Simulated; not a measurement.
ZnS

Input

```
crystal:
  lattice:
    - [0.0, 2.7215639846, 2.7623874444]
    - [2.7215639846, 0.0, 2.7623874444]
    - [2.7215639846, 2.7215639846, 0.0]
  atoms:
    - { symbol: Zn, position: [0.0, 0.0, 0.0] }
    - { symbol: S, position: [0.75, 0.75, 0.75] }
basis:
  ecutwfc: 420
kpoints:
  mp_grid: { grid: [8, 8, 8] }
hamiltonian:
  xc: pbe
scf:
  occupations: { method: gaussian, width: 0.05 }
output:
  forces: true
  stress: true
  eigenvalues: true
  write_density: true
  write_potential: true
  elf: true
  volumetric_format: npy
```

Launched as:

```sh
dft run input.yaml --threads 2 --pin off --max-ram 5120MiB --backend cpu --events-out ev --progress --plain --runs-dir out
```

Below, planes, directions and counts refer to the conventional cell (a = 3.85 Å, b = 3.85 Å, c = 5.52 Å, α = 90.00°, β = 90.00°, γ = 90.00°).

Space group I-4m2; changed on purpose from its base cell (strain +0.000 along x and y, +0.015 along z, atoms carried along).

Method: DFT PBE, scalar-relativistic, plane waves, PAW.

The density is the valence pseudo-density of a PAW calculation; it isn't the true density close to the nuclei.

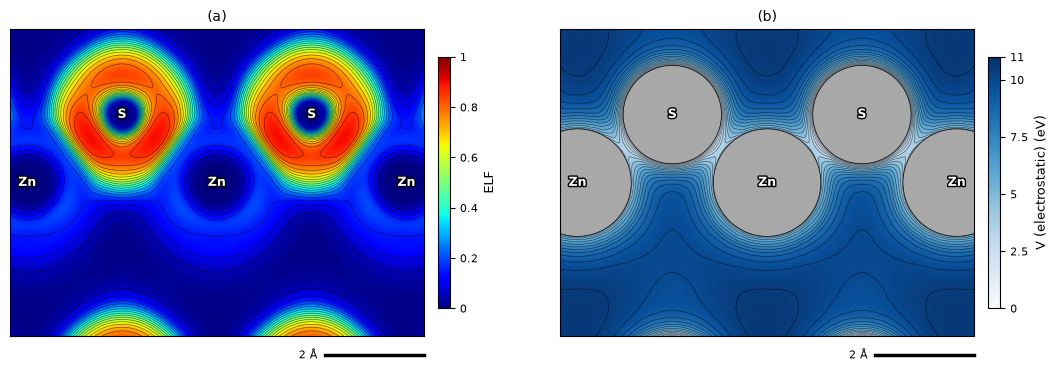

Figure 1. (a) electron localisation function; (b) electrostatic potential (local pseudopotential plus Hartree) felt by an electron on the (100) plane of the conventional cell. Grey discs cover the atomic cores in the potential map.

### Interpret the plot.

Atoms in the plane: Zn and S. Zn–S (2.37 Å): the ELF peaks at about 0.90 in the valence shell of S, 0.8 Å from its nucleus, and is about 0.55 at the midpoint. Outside the cores the potential energy rises away from the atoms and is highest about 2.3 Å from the nearest atoms; its zero is arbitrary.

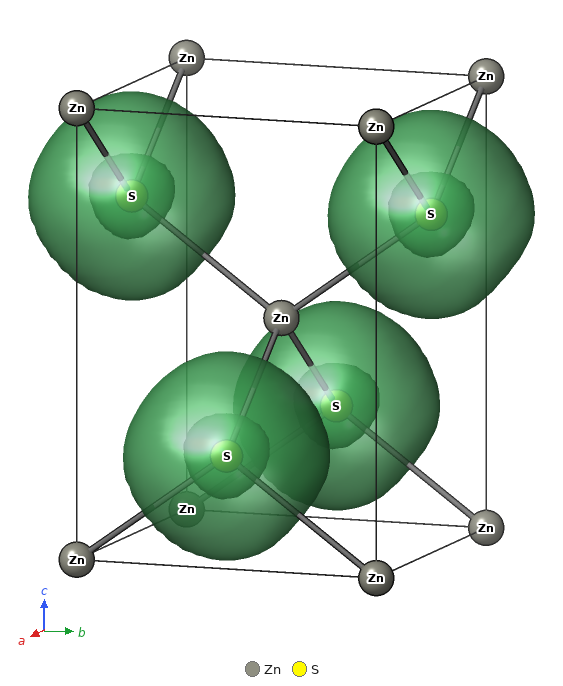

Figure 2. Isosurface of the electron localisation function at 0.65 (green), seen slightly off an axis. Core shells and regions of very low density are left out. Sticks mark near contacts.

### Where are the electrons localised?

The surface consists of two regions wrapped around S (the valence shell of each), counted in one cell of 4 atoms. Regions shared between cells count once.

### Does the calculation give a band gap?

It is gapped, with a Kohn–Sham gap of 1.9 eV at the computed k-points (the band edges may lie off the mesh, which would make the gap smaller).

Timing: the PBE single point behind this (2 atoms in its input) needed 0.72 s of wall time on 2 threads of AMD EPYC 9R45 (Zen 5), with a peak memory of 0.38 GiB. The host was shared with other jobs. The program was a development build.
